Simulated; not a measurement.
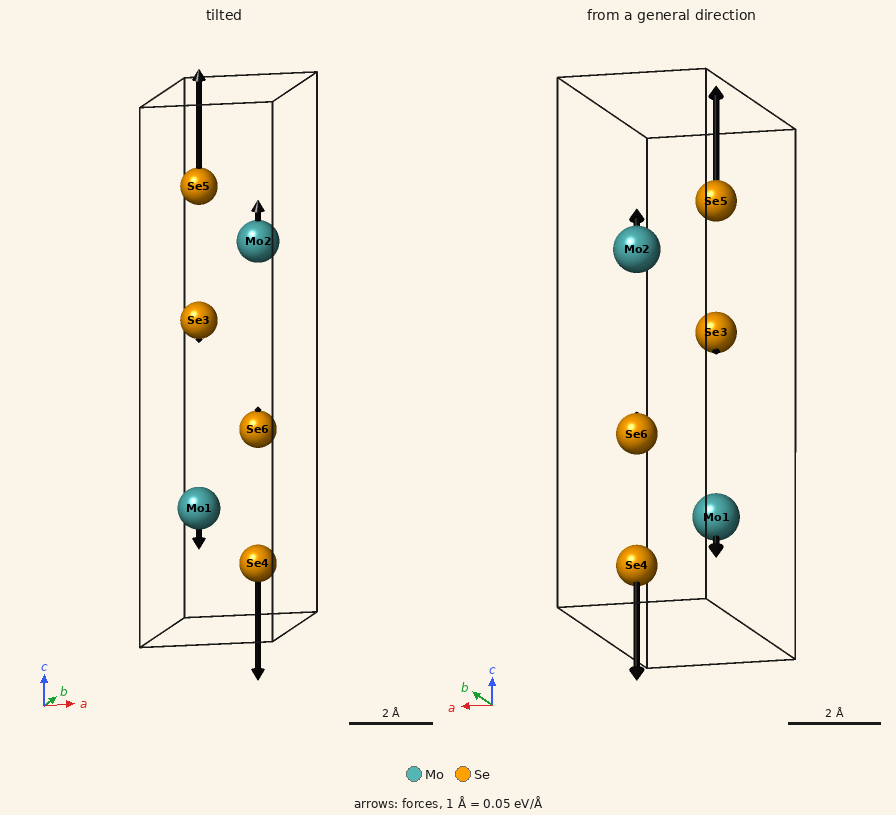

The figure gives a spheres-only picture of the atoms, viewed slightly off an axis and from a general direction. Lines trace the edges of the simulation cell. The arrows are the computed forces on the atoms.

System: MoSe$_{2}$. Method used: unnamed code, DFT PBE+D3(BJ), scalar-relativistic, plane waves, PAW. It ran with a kinetic-energy cutoff of 420 eV, k-grid 9×9×2, Gaussian smearing of 0.05 eV, no spin polarisation.

### Is this an equilibrium geometry?

No. The atoms still feel forces of up to about 0.13 eV/Å, above a usual threshold of 0.01 to 0.03 eV/Å.

### On which atom is the force largest?

Se4 and Se5, about 0.13 eV/Å.

The cell started as a structure as deposited in the Crystallography Open Database. The crystal was then opened or pressed together across a cut. It was the input of a calculation with the program.

Run time: the PBE+D3(BJ) single point behind this (6 atoms in its input) needed 3.1 s of wall time on 2 threads of Intel Xeon 6975P-C (Granite Rapids), with a peak memory of 0.53 GiB. The host was shared, so the time is rough. The program was a development build.
